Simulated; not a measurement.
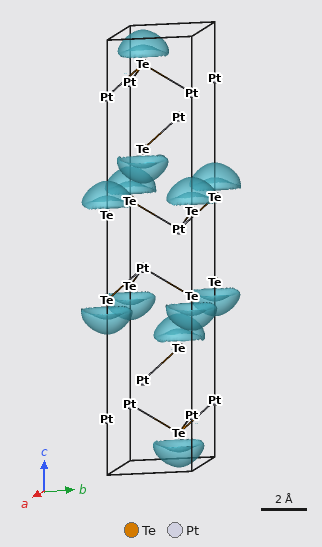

*TePt. Isosurface of the ELF at 0.55 (cyan), seen slightly off an axis. Core shells and regions of very low density are left out. Sticks mark near contacts.*

Space group R-3m; not relaxed (largest force 0.4 eV/Å); computed pressure about 5 GPa in this cell.

Level of theory: DFT, PBE, PAW with the program's default frozen-core files, scalar-relativistic.

In a PAW calculation such maps are meaningful between the atoms, not at the nuclei.

Input

```
crystal:
  lattice:
    - [1.9815661262, 1.1440577364, 6.6610305258]
    - [-1.9815661262, 1.1440577364, 6.6610305258]
    - [0.0, -2.2881154728, 6.6610305258]
  atoms:
    - { symbol: Te, position: [0.598, 0.598, 0.598] }
    - { symbol: Te, position: [0.402, 0.402, 0.402] }
    - { symbol: Pt, position: [0.8703333333, 0.8703333333, 0.8703333333] }
    - { symbol: Pt, position: [0.1296666667, 0.1296666667, 0.1296666667] }
kpoints:
  mp_grid: { grid: [10, 10, 10] }
  band_path:
    path:
      - [0.0, 0.0, 0.0]
      - [0.5, 0.5, 0.5]
      - [0.8136670733, 0.1863329267, 0.5]
      - [0.5, -0.1863329267, 0.1863329267]
      - [0.5, 0.0, 0.0]
      - [0.0, 0.0, 0.0]
      - [0.3431664634, -0.3431664634, 0.0]
      - [0.6568335366, 0.0, 0.3431664634]
      - [0.5, 0.0, 0.5]
    npoints: 14
scf:
  occupations: { method: fermi_dirac, width: 0.03 }
hamiltonian:
  xc: pbe
  pseudopotentials: { kind: paw }
output:
  forces: true
  stress: true
  eigenvalues: true
  efg: { contact_densities: true }
  populations: true
  bader: true
  dos: { projected: true, de: 0.2, e_range: [-14, 8] }
  write_density: true
  write_potential: true
  elf: true
  volumetric_format: npy
```

Launched as:

```sh
dft run input.yaml --threads 1 --pin off --max-ram 4096MiB --backend cpu --events-out ev --progress --plain --runs-dir out
```

Below, planes, directions and counts refer to the conventional cell (a = 3.96 Å, b = 3.96 Å, c = 19.98 Å, α = 90.00°, β = 90.00°, γ = 120.00°).

**Describe the localisation domains.**

The surface consists of six regions wrapped around Te (the valence shell of each), counted in one cell of 12 atoms. Regions shared between cells count once. Along the contacts the grid gives the following. Te–Pt (2.59 Å): the ELF is about 0.50 at the midpoint.

**Does the calculation make it a metal, or give it a gap?**

It has no gap at the Fermi level in this calculation; for some compounds with open d or f shells that is a failure of the functional, or of the magnetic order tried, and not a property.

The run behind this (4 atoms in its input) took 60 s on one thread of Arm Neoverse V2, with a peak memory of 0.59 GiB. The host was shared, and the program was a development build.
